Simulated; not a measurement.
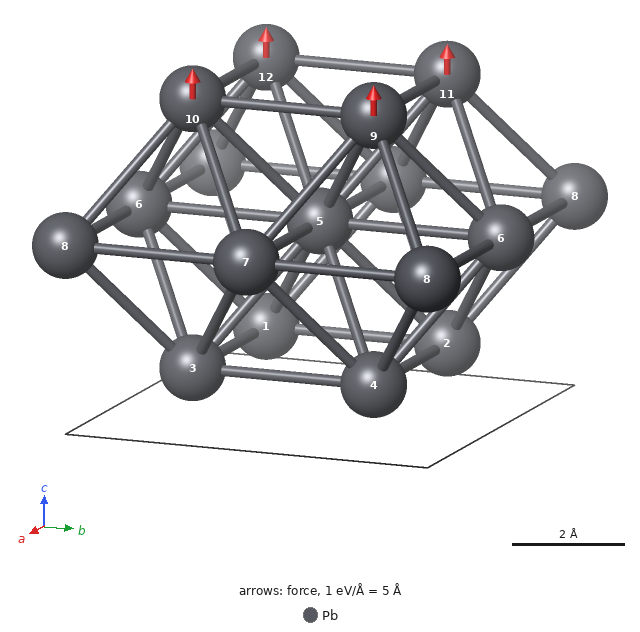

Starting geometry of a slab of composition Pb (cut from the Fm-3m phase) with the computed forces as red arrows. A ball-and-stick model of the cell of the calculation, outlined in the plane, without the vacuum, seen slightly off an axis.

Case: clean slab, lower planes held. The slab is the (1 0 0) face of Pb. 4 atoms are held fixed.

The calculation used an electronic-structure code, DFT PBE+D3(BJ), scalar-relativistic, plane waves, PAW. Set-up: plane-wave cutoff 420 eV; k-point mesh 3 × 3 × 1; occupations gaussian; smearing width 0.1 eV; no spin polarisation; dipole correction; atoms relaxed in a fixed cell; force threshold 0.03 eV/Å; at most 70 steps.

What follows when this structure is relaxed?

It isn't relaxed: the largest force vector, on Pb atoms, is 0.11 eV/Å. The atoms end up moving mostly along the starting forces (cosine between the two patterns 0.90). The energy falls by 81.8 meV per cell of the calculation in 3 accepted moves (5 points after the start). Largest force component: 0.11 eV/Å at the start, 0.022 eV/Å at the end. The line search rejected the trial step at point 2 of the run, counted from 0. 1 step only repeated the SCF at the same geometry. The largest moves, 0.25 Å, are those of Pb9, Pb10, Pb11 and Pb12. Pb9 goes along the normal (+c). The cell doesn't change. Near-neighbour distances that change, for instance: Pb5–Pb10 3.507 → 3.596 Å, Pb1–Pb5 3.507 → 3.594 Å.

Timing: a run of the PBE+D3(BJ) relaxation behind this (12 atoms in its input) took 26 s of wall time on 4 threads of Intel Xeon 6975P-C (Granite Rapids), with a peak memory of 1.6 GiB. Command: `dft run input.yaml --threads 4 --pin off --max-ram 10240MiB --backend cpu --events-out ev --progress --plain --runs-dir out`. The host was shared, so the time is rough. The program was a development build.
